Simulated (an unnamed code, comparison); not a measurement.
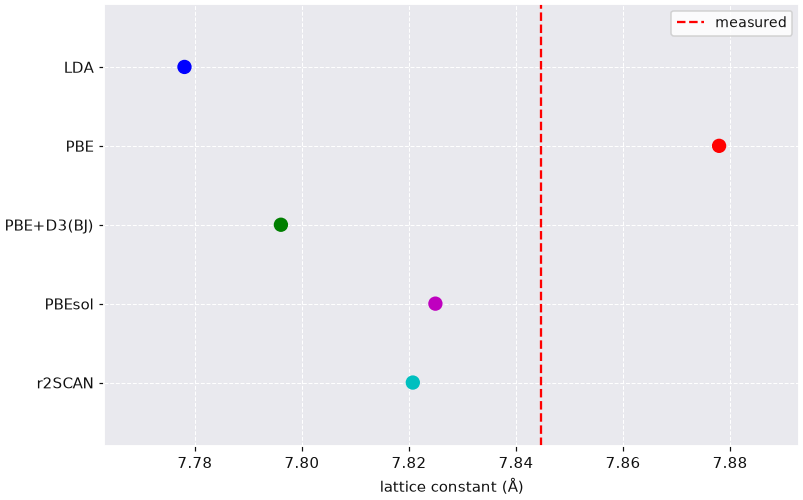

The picture above shows the lattice constant c (I4/mmm, standard setting) by several levels of theory beside the measured value for MoSi₂ (tetragonal MoSi2-type), space group I4/mmm (No. 139).

How it was computed, with the unnamed code: density functional and related methods for the ideal system with static nuclei, beside a published experiment.

The measurement: powder X-ray diffraction; Czochralski-grown material.

Settings: LDA: 420 eV, k mesh 18×18×18, own relaxed cell; PBE: 420 eV, k mesh 18×18×18, own relaxed cell; PBE+D3(BJ): 420 eV, k mesh 18×18×18, own relaxed cell; PBEsol: 420 eV, k mesh 18×18×18, own relaxed cell; r2SCAN: 500 eV, k mesh 18×18×18, own relaxed cell.

> What is the measured value?

The measured value is 7.84461 Å.

> Which level comes nearest, and how far is each from the measurement?

About equally near: PBEsol; r2SCAN. From nearest to farthest: PBEsol 7.825 (−0.3 %); r2SCAN 7.821 (−0.3 %); PBE 7.878 (+0.4 %); PBE+D3(BJ) 7.796 (−0.6 %); LDA 7.778 (−0.8 %) (values in Å).

> Do the levels err to one side?

The measurement lies within the span of the levels: LDA falls short and PBE overshoots, the usual pattern of over- and underbinding.

Note: about the measurement and the calculation: same lattice constant of the same tetragonal phase in the same setting; measured on powder, computed with static nuclei; runs made as convergence tests (coarser mesh, lower cutoff, thinner slab) are left out here.

Notes kept with the whole set of runs made for this paper; some concern runs or levels that aren't shown here:
- Warning in the output of PBE, cutoff lowered to 240 eV probe on 8×8×8, PBE, cutoff lowered to 240 eV relax on 18×18×18, PBE, cutoff lowered to 240 eV tightm on 18×18×18: Warning: basis.ecutwfc = 240 eV is below the records' recommended 420 eV, and the density's cutoff is lower with it unless basis.ecutrho_ratio is high enough to keep the records' density cutoff: compare with a run at a higher cutoff
- The levels marked 'coarse k mesh' or 'cutoff lowered' are unconverged on purpose, to show what the saving costs.
- The runs used are flagged as follows: the cutoff lies below the one recommended for the datasets (PBE, cutoff lowered to 240 eV probe on 8×8×8, PBE, cutoff lowered to 240 eV relax on 18×18×18, PBE, cutoff lowered to 240 eV tightm on 18×18×18).
- The levels differ in their occupations: smearing of 0.15 eV for PBE, coarse k mesh, PBE, cutoff lowered to 240 eV, PBE, PBEsol, r2SCAN; smearing of 0.1 eV for LDA, PBE+D3(BJ).
- A check of the database entry that serves as start cell says: an entry of 1927. It is no reference to that extent; relaxed levels don't depend on it.

Time and hardware: 15 of the runs behind this (unnamed code; inputs of 3 atoms) needed 1.5 s to 3.1 min of wall time each (median 74 s), on 1 to 2 threads of various Arm Neoverse and Intel Xeon processors. Among them: PBE single point (2 runs), 1.5 to 2 s each on one thread; PBEsol single point, 2.5 s on one thread; PBEsol cell relaxation (2 runs), 59 to 74 s each on one thread; PBE cell relaxation (5 runs), 8.7 s to 2.1 min each on one thread; LDA cell relaxation, 2.9 min on one thread; PBE+D3(BJ) cell relaxation, 3.1 min on one thread. Launch command of the longest: `dft run input.yaml --threads 1 --pin off --max-ram 2560MiB --backend cpu --events-out ev --progress --plain --runs-dir out`. This isn't a like-for-like benchmark. The hosts were shared with other jobs. The unnamed code was a development build.
